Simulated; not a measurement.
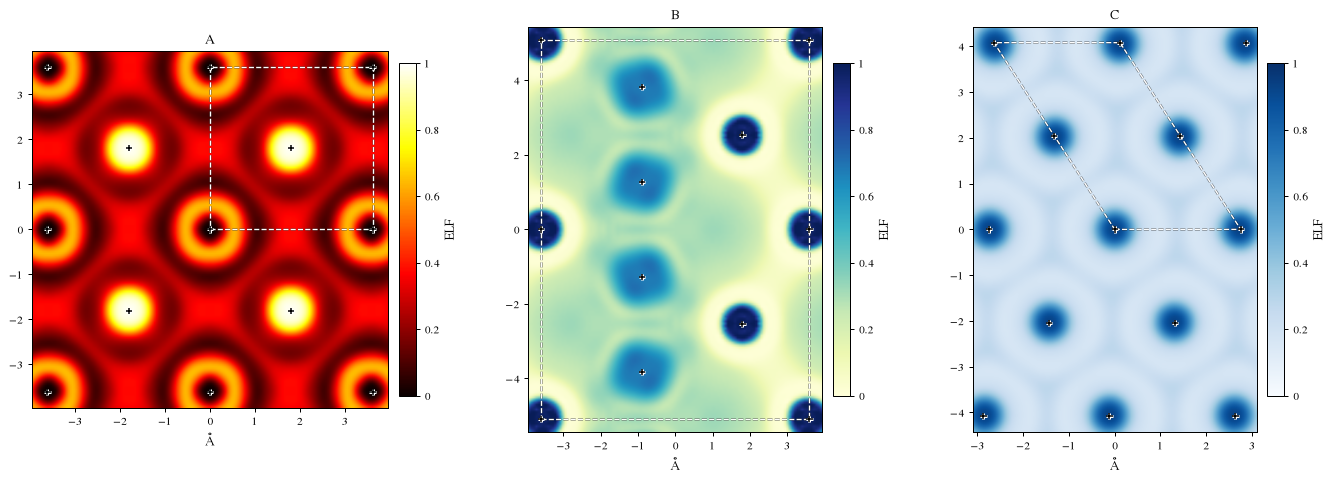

The ELF of 3 systems, each on a plane through atoms (crosses mark nuclei in the plane).

Method: DFT PBEsol, scalar-relativistic, plane waves, PAW.

System 1: LiPt2, the (110) plane of the conventional cell. Space group Fd-3m; changed on purpose from its base cell (volume × 0.94); computed pressure about 11 GPa in this cell.

```
CELL_PARAMETERS angstrom
7.19759 0.00000 0.00000
0.00000 7.19759 0.00000
0.00000 0.00000 7.19759
ATOMIC_POSITIONS crystal
Li 0.00000 0.00000 0.00000
Li 0.50000 0.50000 0.00000
Li 0.50000 0.00000 0.50000
Li 0.00000 0.50000 0.50000
Li 0.25000 0.25000 0.25000
Li 0.75000 0.75000 0.25000
Li 0.75000 0.25000 0.75000
Li 0.25000 0.75000 0.75000
Pt 0.62500 0.12500 0.12500
Pt 0.12500 0.62500 0.12500
Pt 0.12500 0.12500 0.62500
Pt 0.62500 0.62500 0.62500
Pt 0.62500 0.37500 0.37500
Pt 0.12500 0.87500 0.37500
Pt 0.12500 0.37500 0.87500
Pt 0.62500 0.87500 0.87500
Pt 0.87500 0.37500 0.12500
Pt 0.37500 0.87500 0.12500
Pt 0.37500 0.37500 0.62500
Pt 0.87500 0.87500 0.62500
Pt 0.87500 0.12500 0.37500
Pt 0.37500 0.62500 0.37500
Pt 0.37500 0.12500 0.87500
Pt 0.87500 0.62500 0.87500
```

System 2: TiCo3, the (001) plane of the conventional cell. Space group Pm-3m; computed pressure about −10 GPa in this cell; spin-polarised.

```xyz
4
Lattice="3.6140 0.0000 0.0000 0.0000 3.6140 0.0000 0.0000 0.0000 3.6140" Properties=species:S:1:pos:R:3 pbc="T T T"
Ti    0.0000    0.0000    0.0000
Co    0.0000    1.8070    1.8070
Co    1.8070    0.0000    1.8070
Co    1.8070    1.8070    0.0000
```

System 3: Cu, the (110) plane of the conventional cell. Space group C2/m; a structure from a database of computed crystals, not necessarily the ambient phase; changed on purpose from its base cell (strain -0.0400 x Voigt [0, 0, 0, 1, 0, 0], atoms carried along); computed without spin polarisation.

```xyz
2
Lattice="0.0000 2.8305 2.6945 2.8856 0.0000 0.0000 0.0000 0.0550 -2.7522" Properties=species:S:1:pos:R:3 pbc="T T T"
Cu    0.0000    0.0000    0.0000
Cu    1.4428    1.4153    1.3472
```

Question: Which map belongs to which system?

Answer: Panel A is system 2, TiCo3: the plane holds Ti and Co. Ti–Co (2.56 Å): the ELF is about 0.25 at the midpoint: no shared electron pair shows on this line. Panel B is system 1, LiPt2: the plane holds Li and Pt. Pt–Pt (2.54 Å): the ELF is about 0.30 at the midpoint. Panel C is system 3, Cu: the plane holds Cu. Cu–Cu (2.43 Å): the ELF is about 0.20 at the midpoint; no localised pair shows between them.

Run times: 3 timed runs behind this (PBEsol single point) took 4 to 45 s of wall time each, on one thread of Intel Xeon 6975P-C (Granite Rapids). Launch command: `dft run input.yaml --threads 1 --pin off --max-ram 2560MiB --backend cpu --events-out ev --progress --plain --runs-dir out`. The hosts were shared, and the program was a development build.
